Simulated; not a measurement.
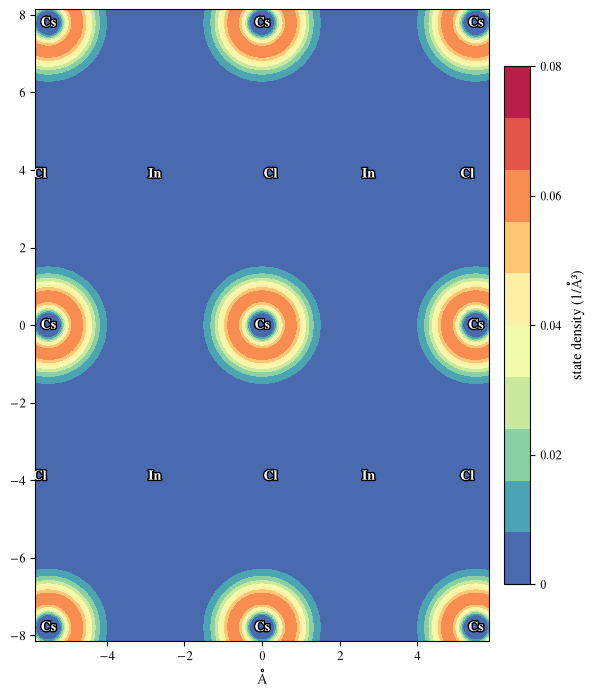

CsInCl$_{3}$. Density of the Kohn–Sham states from −7.65 to −7.47 eV about the valence-band maximum (a separate group of bands), scaled to one electron a cell: a map on the (101) plane of the conventional cell.

Space group Fm-3m; the calculation finds a residual pressure of about −2 GPa at this fixed cell. The cell comes from a database of computed structures, not from a measurement.

Level of theory: DFT LDA, scalar-relativistic, plane waves, PAW.

In a PAW calculation such maps are meaningful between the atoms, not at the nuclei.

The calculation's input:

```
crystal:
  lattice:
    - [0.0, 5.51015345, 5.51015345]
    - [5.51015345, 0.0, 5.51015345]
    - [5.51015345, 5.51015345, 0.0]
  atoms:
    - { symbol: Cs, position: [0.75, 0.75, 0.75] }
    - { symbol: Cs, position: [0.25, 0.25, 0.25] }
    - { symbol: In, position: [0.5, 0.5, 0.5] }
    - { symbol: In, position: [0.0, 0.0, 0.0] }
    - { symbol: Cl, position: [0.76987871, 0.23012129, 0.23012129] }
    - { symbol: Cl, position: [0.23012129, 0.23012129, 0.76987871] }
    - { symbol: Cl, position: [0.23012129, 0.76987871, 0.76987871] }
    - { symbol: Cl, position: [0.23012129, 0.76987871, 0.23012129] }
    - { symbol: Cl, position: [0.76987871, 0.23012129, 0.76987871] }
    - { symbol: Cl, position: [0.76987871, 0.76987871, 0.23012129] }
basis:
  ecutwfc: 420
  fft_grid_basis: typed
kpoints:
  mp_grid: { grid: [4, 4, 4] }
hamiltonian:
  xc: lda
  pseudopotentials: { kind: paw }
scf:
  occupations: { method: gaussian, width: 0.05 }
  n_extra_bands: 10
output:
  forces: true
  stress: false
  eigenvalues: true
  bader: false
  write_density: false
  volumetric_format: npy
  band_densities:
    - { e_range: [-1.31, -0.7] }
    - { e_range: [0.7, 1.31] }
    - { e_range: [-6.05, -4.25] }
    - { e_range: [-4.25, -2.48] }
    - { e_range: [-6.06, -0.68] }
    - { e_range: [-7.48, -6.73] }
    - { e_range: [-8.36, -8.18] }
  dos:
    e_range: [-30, 8]
    de: 0.02
    method: { smearing: { sigma: 0.03, scheme: gaussian } }
    projected: { site_lists: { Cl: [Cl], Cs: [Cs], In: [In] } }
checkpoint:
  read: start.run
  write: ck
  compress: false
  write_wavefunctions: false
  write_every: 100000
```

Launched as:

```sh
dft run input.yaml --threads 2 --pin off --max-ram 4096MiB --backend cpu --events-out ev --progress --plain --runs-dir out
```

The picture shows the conventional cell (a = 11.02 Å, b = 11.02 Å, c = 11.02 Å, α = 90.00°, β = 90.00°, γ = 90.00°).

Q: Describe these states.

A: Projected on a minimal set of atomic orbitals (Löwdin), they are Cs 5p (over 95 %).
In space (atomic cells sized by Bader volumes) the density divides as Cs over 95 %, Cl little and In little.
It nearly vanishes midway along the shortest Cl–In contact.
The group holds 12 electrons when full, in the cell of the calculation (10 atoms).
Little of the density lies between the atoms' surroundings.

Timing: of two timed runs behind this (inputs of 10 atoms), the shorter took 11 s of wall time and the longer 52 s, on 2 threads of Arm Neoverse N1. The hosts were shared with other jobs. The program was a development build.
